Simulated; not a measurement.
System: TiSi, space group Cmmm (No. 65).

Structure:
```xyz
8
Lattice="3.6265 0.0000 0.0000 0.0000 7.6155 0.0000 0.0000 0.0000 4.1679" Properties=species:S:1:pos:R:3 pbc="T T T"
Ti    0.0000    3.8077    0.2117
Ti    1.8133    3.8077    2.2957
Ti    1.8133    0.0000    2.2953
Ti    0.0000    0.0000    0.2117
Si    0.0000    5.7116    2.2953
Si    0.0000    1.9039    2.2953
Si    1.8133    1.9039    0.2113
Si    1.8133    5.7116    0.2113
```

Calculation: volume, enthalpy and cell of a crystal along a series of hydrostatic pressures at zero temperature, keeping its symmetry; changes are against the given cell; the k mesh follows the cell and the gap; plane waves with PAW datasets, Γ-centred k mesh. Level: r2SCAN, no spin polarisation.

wave cutoff 500 eV; occupations Gaussian; k mesh at zero pressure 10×6×10; smearing width at zero pressure 0.1 eV.

Predict the volume change and change of a against applied pressure. The applied pressure takes the values −2, 0, 2, 5, 10, 20 GPa.

The volume change falls from 1.70 % at applied pressure −2 GPa to −11.01 % at 20 GPa. The change of a falls from 0.19 % at applied pressure −2 GPa to −2.06 % at 20 GPa. The solid is metallic at every point.

| applied pressure (GPa) | volume change (%) | change of a (%) |
| --- | --- | --- |
| −2 | 1.70 | 0.19 |
| 0 | 0.00 | 0.00 |
| 2 | −1.52 | −0.07 |
| 5 | −3.51 | −0.27 |
| 10 | −6.36 | −0.80 |
| 20 | −11.01 | −2.06 |

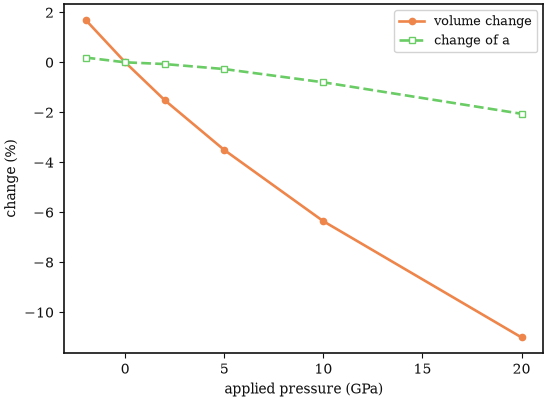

Note: structure snapped to symmetry.

Run times: 5 of the runs behind this (inputs of 8 atoms) needed 2.3 to 3.7 min of wall time each (median 2.6 min), on 2 threads of virtual AMD Turin (Zen 5). Launch command: `dft run input.yaml --threads 2 --pin off --max-ram 5120MiB --backend cpu --events-out ev --progress --plain --runs-dir out`. The hosts were shared, and the program was a development build.
